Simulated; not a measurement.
# Calculations on Ga35NiP36

**1. Relaxation**

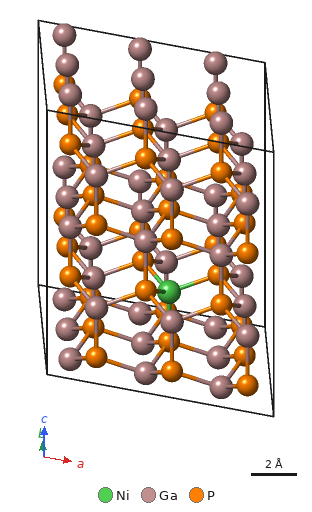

Starting structure of a defect cell of composition Ga₃₅NiP₃₆ (coarse preliminary run). The picture is a ball-and-stick view of the cell of the calculation, seen from a free direction.

Case: Ni on a Ga site (b), charge +0, atoms relaxed at the host's cell.

Method: DFT PBE, scalar-relativistic, plane waves, PAW.

(plane-wave cutoff 420 eV; k-point mesh 1 × 1 × 1; occupations gaussian; smearing width 0.01 eV; collinear spin; atoms relaxed in a fixed cell; force threshold 0.025 eV/Å; at most 45 steps)

```
CELL_PARAMETERS angstrom
5.82165 -10.08339 0.00000
-11.64329 0.00000 0.00000
0.00000 0.00000 -12.78765
ATOMIC_POSITIONS crystal
Ni 0.55556 0.44444 0.25002
Ga 0.55556 0.44444 0.75002
Ga 0.22222 0.44444 0.25002
Ga 0.22222 0.44444 0.75002
Ga 0.88889 0.44444 0.25002
Ga 0.88889 0.44444 0.75002
Ga 0.55556 0.11111 0.25002
Ga 0.55556 0.11111 0.75002
Ga 0.22222 0.11111 0.25002
Ga 0.22222 0.11111 0.75002
Ga 0.88889 0.11111 0.25002
Ga 0.88889 0.11111 0.75002
Ga 0.55556 0.77778 0.25002
Ga 0.55556 0.77778 0.75002
Ga 0.22222 0.77778 0.25002
Ga 0.22222 0.77778 0.75002
Ga 0.88889 0.77778 0.25002
Ga 0.88889 0.77778 0.75002
Ga 0.44444 0.55556 0.00002
Ga 0.44444 0.55556 0.50002
Ga 0.11111 0.55556 0.00002
Ga 0.11111 0.55556 0.50002
Ga 0.77778 0.55556 0.00002
Ga 0.77778 0.55556 0.50002
Ga 0.44444 0.22222 0.00002
Ga 0.44444 0.22222 0.50002
Ga 0.11111 0.22222 0.00002
Ga 0.11111 0.22222 0.50002
Ga 0.77778 0.22222 0.00002
Ga 0.77778 0.22222 0.50002
Ga 0.44444 0.88889 0.00002
Ga 0.44444 0.88889 0.50002
Ga 0.11111 0.88889 0.00002
Ga 0.11111 0.88889 0.50002
Ga 0.77778 0.88889 0.00002
Ga 0.77778 0.88889 0.50002
P 0.55556 0.44444 0.06298
P 0.55556 0.44444 0.56298
P 0.22222 0.44444 0.06298
P 0.22222 0.44444 0.56298
P 0.88889 0.44444 0.06298
P 0.88889 0.44444 0.56298
P 0.55556 0.11111 0.06298
P 0.55556 0.11111 0.56298
P 0.22222 0.11111 0.06298
P 0.22222 0.11111 0.56298
P 0.88889 0.11111 0.06298
P 0.88889 0.11111 0.56298
P 0.55556 0.77778 0.06298
P 0.55556 0.77778 0.56298
P 0.22222 0.77778 0.06298
P 0.22222 0.77778 0.56298
P 0.88889 0.77778 0.06298
P 0.88889 0.77778 0.56298
P 0.44444 0.55556 0.31298
P 0.44444 0.55556 0.81298
P 0.11111 0.55556 0.31298
P 0.11111 0.55556 0.81298
P 0.77778 0.55556 0.31298
P 0.77778 0.55556 0.81298
P 0.44444 0.22222 0.31298
P 0.44444 0.22222 0.81298
P 0.11111 0.22222 0.31298
P 0.11111 0.22222 0.81298
P 0.77778 0.22222 0.31298
P 0.77778 0.22222 0.81298
P 0.44444 0.88889 0.31298
P 0.44444 0.88889 0.81298
P 0.11111 0.88889 0.31298
P 0.11111 0.88889 0.81298
P 0.77778 0.88889 0.31298
P 0.77778 0.88889 0.81298
```

### Predict the outcome.

The energy falls by 0.255 eV per cell of the calculation in 3 geometry steps. Largest force component: 0.89 eV/Å at the start, 0.0049 eV/Å at the end. The largest move is that of P37, 0.14 Å along +c. By element the largest moves are P 0.14 Å, Ga 0.05 Å, Ni 0.01 Å. The lattice vectors keep their values. Some distances before and after: Ni1–P37 2.392 → 2.256 Å, Ni1–P55 2.381 → 2.263 Å, Ga13–P67 2.381 → 2.404 Å, Ga2–P38 2.392 → 2.384 Å. Among the angles between lasting bonds that change: P37–Ga25–P62 109.8° → 113.6°, Ga19–P37–Ga23 109.2° → 106.0°, Ni1–P37–Ga19 109.8° → 112.8°. The run took 3.6 min on 4 threads of Arm Neoverse V1, on a shared host, peak memory 3.3 GiB.

History of the run:

| step | E − E(0), meV/atom | largest force component, eV/Å |
| --- | --- | --- |
| 0 | 0.00 | 0.8870 |
| 1 | -2.90 | 0.4551 |
| 2 | -3.54 | 0.0303 |
| 3 | -3.55 | 0.0049 |

The end point in the same view:

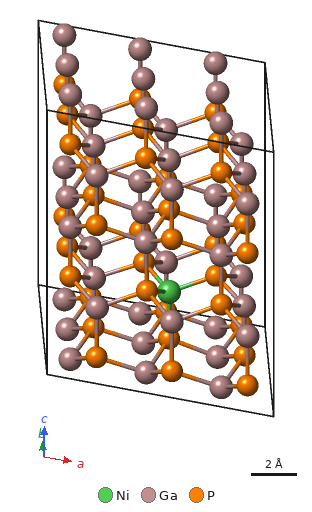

**2. Relaxation**

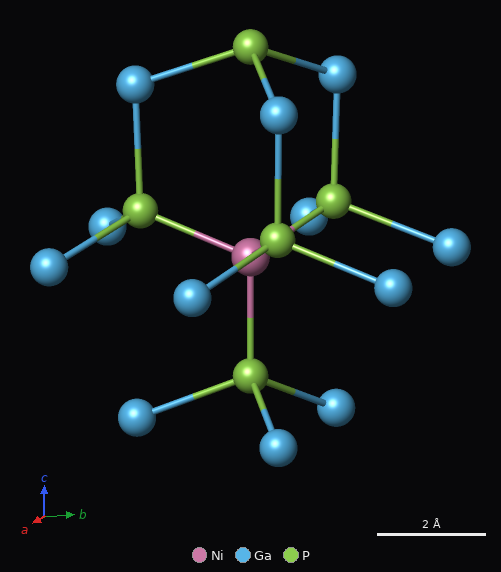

A defect cell of composition Ga35NiP36 (cell charge −1) (coarse preliminary run), before the relaxation. A ball-and-stick model of the atoms within 4.2 Å of the atom that moves most (axes of the cell of the calculation), seen slightly off an axis.

Case: Ni on a Ga site (b), charge -1, atoms relaxed at the host's cell.

Theory: DFT PBE, scalar-relativistic, plane waves, PAW.

Set-up: plane-wave cutoff 420 eV; k-point mesh 1 × 1 × 1; occupations gaussian; smearing width 0.01 eV; collinear spin; atoms relaxed in a fixed cell; force threshold 0.025 eV/Å; at most 45 steps.

```
Ni Ga P
1.0
     5.82165  -10.08339    0.00000
   -11.64329    0.00000    0.00000
     0.00000    0.00000  -12.78765
Ni Ga P
1 35 36
Direct
  0.55556 0.44444 0.25045
  0.55556 0.44444 0.74890
  0.22505 0.44486 0.25007
  0.22299 0.44469 0.74991
  0.88647 0.44486 0.25007
  0.88837 0.44469 0.74991
  0.55514 0.11353 0.25007
  0.55531 0.11163 0.74991
  0.22505 0.11353 0.25007
  0.22299 0.11163 0.74991
  0.88889 0.11111 0.24971
  0.88889 0.11111 0.75016
  0.55514 0.77495 0.25007
  0.55531 0.77701 0.74991
  0.22222 0.77778 0.25023
  0.22222 0.77778 0.75005
  0.88647 0.77495 0.25007
  0.88837 0.77701 0.74991
  0.44650 0.55350 0.00180
  0.44480 0.55520 0.49644
  0.11101 0.55536 0.99993
  0.11113 0.55559 0.50017
  0.77366 0.55350 0.00180
  0.77707 0.55520 0.49644
  0.44650 0.22634 0.00180
  0.44480 0.22293 0.49644
  0.11157 0.22245 0.00019
  0.11114 0.22223 0.50015
  0.77755 0.22245 0.00019
  0.77777 0.22223 0.50015
  0.44464 0.88899 0.99993
  0.44441 0.88887 0.50017
  0.11101 0.88899 0.99993
  0.11113 0.88887 0.50017
  0.77755 0.88843 0.00019
  0.77777 0.88886 0.50015
  0.55556 0.44444 0.07402
  0.55556 0.44444 0.56250
  0.22258 0.44457 0.06325
  0.22309 0.44488 0.56263
  0.88865 0.44457 0.06325
  0.88845 0.44488 0.56263
  0.55543 0.11135 0.06325
  0.55512 0.11155 0.56263
  0.22258 0.11135 0.06325
  0.22309 0.11155 0.56263
  0.88889 0.11111 0.06283
  0.88889 0.11111 0.56356
  0.55543 0.77742 0.06325
  0.55512 0.77691 0.56263
  0.22222 0.77778 0.06302
  0.22222 0.77778 0.56338
  0.88865 0.77742 0.06325
  0.88845 0.77691 0.56263
  0.44979 0.55021 0.30953
  0.44484 0.55516 0.81414
  0.11105 0.55544 0.31324
  0.11100 0.55534 0.81289
  0.76709 0.55021 0.30953
  0.77698 0.55516 0.81414
  0.44979 0.23291 0.30953
  0.44484 0.22302 0.81414
  0.11133 0.22233 0.31324
  0.11132 0.22233 0.81296
  0.77767 0.22233 0.31324
  0.77767 0.22233 0.81296
  0.44456 0.88895 0.31324
  0.44466 0.88899 0.81289
  0.11105 0.88895 0.31324
  0.11100 0.88899 0.81289
  0.77767 0.88867 0.31324
  0.77767 0.88868 0.81296
```

### Where does the relaxation end?

The energy falls by 57.2 meV per cell of the calculation in 2 geometry steps. Largest force component: 0.32 eV/Å at the start, 0.018 eV/Å at the end. Ni1 moves most: 0.055 Å along −c. By element the largest moves are Ni 0.055 Å, P 0.052 Å, Ga 0.031 Å. The lattice vectors keep their values. Some distances before and after: Ga20–P55 2.392 → 2.366 Å, Ga19–P37 2.385 → 2.365 Å. Bond angles that change, for instance: Ni1–P61–Ga26 111.9° → 115.4°, P55–Ni1–P59 109.4° → 107.0°, P37–Ni1–P55 109.5° → 111.9°.

History of the run:

```csv
step,"E − E(0), meV/atom","largest force component, eV/Å"
0,0.00,0.3180
1,-0.75,0.0850
2,-0.79,0.0181
```

The end point in the same view:

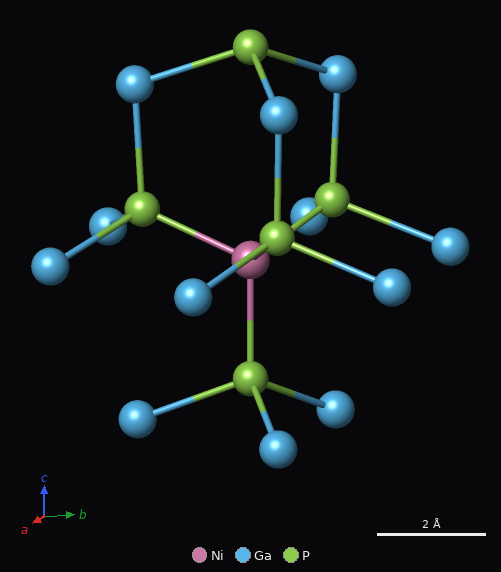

Limits of the set-up: the cell is charged, on a uniform background, and energies carry no finite-size correction.

**3. Defect**

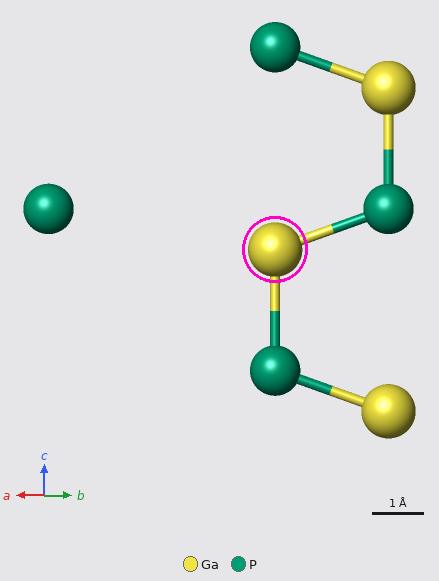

Perfect GaP. The picture is a ball-and-stick view of the atoms within 5.4 Å of one point, in a slice 3.4 Å thick across the line of sight, seen along [110].

Level of theory: DFT PBE, scalar-relativistic, plane waves, PAW. Set-up: plane-wave cutoff 420 eV; k-point mesh 1 × 1 × 1; occupations gaussian; smearing width 0.01 eV; collinear spin. The cell is small and the k-mesh coarse, so the numbers are rough. A uniform background neutralises the charged cell. The axes drawn are those of the host's conventional cell.

A gallium atom is replaced by nickel at the ringed place, in charge state −1. The supercell has 72 sites, and the atoms are relaxed at the host's cell.

Predict the relaxed surroundings of the defect.

Answer. In the host the Ga atom has 4 P at 2.38 to 2.39 Å; the Ni atom ends with 4 P at 2.25 to 2.26 Å. Of the host's atoms, a phosphorus atom moves furthest from its site, by 0.14 Å. The cell's net moment is 2.00 μB.

The relaxed defect, seen from the same direction:

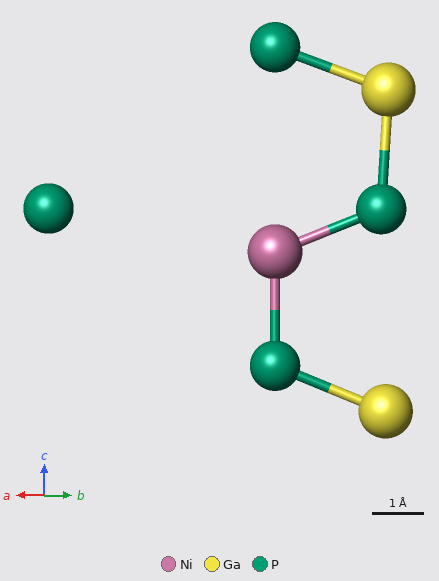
